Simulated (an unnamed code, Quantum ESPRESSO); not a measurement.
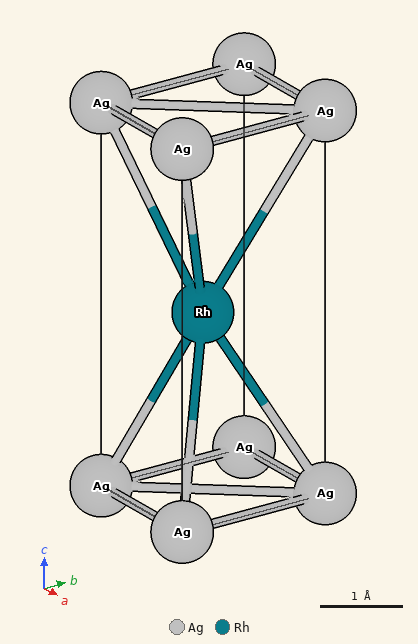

AgRh, space group P-6m2 (No. 187), a = 2.778 Å, b = 2.778 Å, c = 4.809 Å, α = 90.00°, β = 90.00°, γ = 120.00° (16.06 Å³/atom). This ball-and-stick model is shown slightly off an axis. The outline marks the conventional unit cell. The cell is a structure listed in the Materials Project. It needn't be the stable form of this composition.

The cell was scaled uniformly, at fixed shape and fractional positions, in three programs or potential sets. Alike in all runs: functional PBE; k mesh 11 × 11 × 6 on the run's cell of 2 atoms; occupations fermi-dirac, width 0.05 eV; no spin polarisation; no spin-orbit coupling.

Energies from unnamed-code LAPW (all-electron):

```tsv
volume (Å³/atom)	E − E(lowest point) (meV/atom)
15.100	17.58
15.421	5.00
15.743	0.00
16.064	1.66
16.385	9.15
16.707	21.76
17.028	38.83
```

Fit a third-order Birch-Murnaghan equation of state to these points.

V0 = 15.82 Å³/atom, B0 = 158 GPa and B0′ = 5.5. V0 lies 1.5 % below the volume of the cell as given.

The same fit in all programs:

| program | V0 (Å³/atom) | B0 (GPa) | B0′ |
| --- | --- | --- | --- |
| unnamed-code LAPW (all-electron) | 15.82 | 158 | 5.5 |
| Quantum ESPRESSO (SSSP 1.3 efficiency) | ? | ? | ? |
| unnamed code (unnamed-code PAW soft_1) | 15.83 | 158 | 5.5 |

What does Quantum ESPRESSO (SSSP 1.3 efficiency) give?

V0 = 15.81 Å³/atom, B0 = 159 GPa and B0′ = 5.5. The other rows span 15.82 to 15.83 Å³/atom and 158 to 158 GPa.

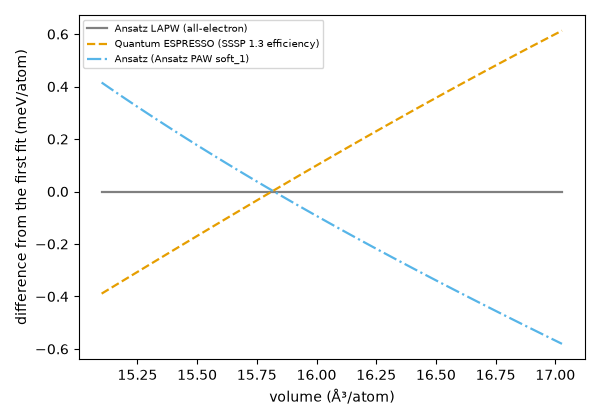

Each fitted curve, counted from its own minimum, less that of unnamed-code LAPW (all-electron). With one functional throughout, the spread comes from potentials, basis sets and numerical settings; B0′ is uncertain by a few tenths over so narrow a range.

Caveat: the cell was scaled at fixed shape and fractional positions, which overstates the stiffness of a crystal with free parameters, most of all of layers and chains.

Wall time of the runs with 2 atoms in the input: PBE equation of state in the unnamed code (2 runs), 18 s to 12 min each on one thread. They ran on various AMD EPYC and Intel Xeon processors. Each time covers all that its run computed. The hosts were shared, so the times are rough. The unnamed code was a development build. Quantum ESPRESSO was version 7.5.
